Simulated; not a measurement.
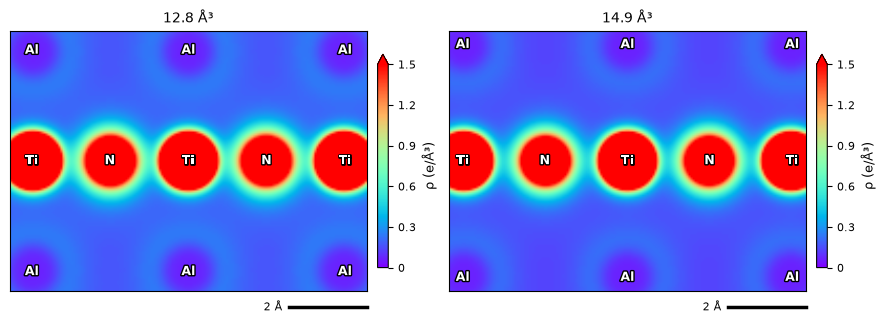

Ti3AlN. The valence charge density (pseudo) of cells scaled evenly to different volumes (given per atom above each panel), on the (101̄) plane of each (indices in the axes of the cell below), at one length scale and on one colour scale.

A structure from a database of computed crystals, not necessarily the ambient phase; computed without spin polarisation.

Level of theory: DFT PBE, scalar-relativistic, plane waves, PAW.

Core electrons are frozen (PAW), and the valence fields are smoothed inside the atomic spheres.

The largest cell:

```xyz
5
Lattice="4.2076 0.0000 0.0000 0.0000 4.2076 0.0000 0.0000 0.0000 4.2076" Properties=species:S:1:pos:R:3 pbc="T T T"
Ti    2.1038    0.0000    2.1038
Ti    2.1038    2.1038    0.0000
Ti    0.0000    2.1038    2.1038
Al    0.0000    0.0000    0.0000
N     2.1038    2.1038    2.1038
```

| volume (Å³/atom) | Ti–N contact in the plane (Å) | ρ at its midpoint (e/Å³) | pressure (GPa) | 
| --- | --- | --- | --- |
| 12.79 | 1.999 | 0.637 | 18.5 | 
| 13.21 | 2.021 | ? | ? | 
| 14.90 | 2.104 | 0.507 | −8.3 | 

**What values belong in the row with question marks?**

Over the known rows ln ρ falls by 2.17 per Å of Ti–N distance (the line through the two), which gives 0.607 e/Å³ at 2.021 Å; the calculation gives 0.605 e/Å³. For the pressure, a straight line in volume between the neighbouring rows gives 13.2 GPa; the calculation gives 11.4, lower because pressure rises ever faster on compression.

Run times: 3 timed runs behind this (PBE single point; inputs of 5 atoms) took 8.6 to 10 s of wall time each, on one thread of Intel Xeon Platinum 8259CL (Skylake/Cascade Lake). Launch command: `dft run input.yaml --threads 1 --pin off --max-ram 2560MiB --backend cpu --events-out ev --progress --plain --runs-dir out`. The hosts were shared, and the program was a development build.
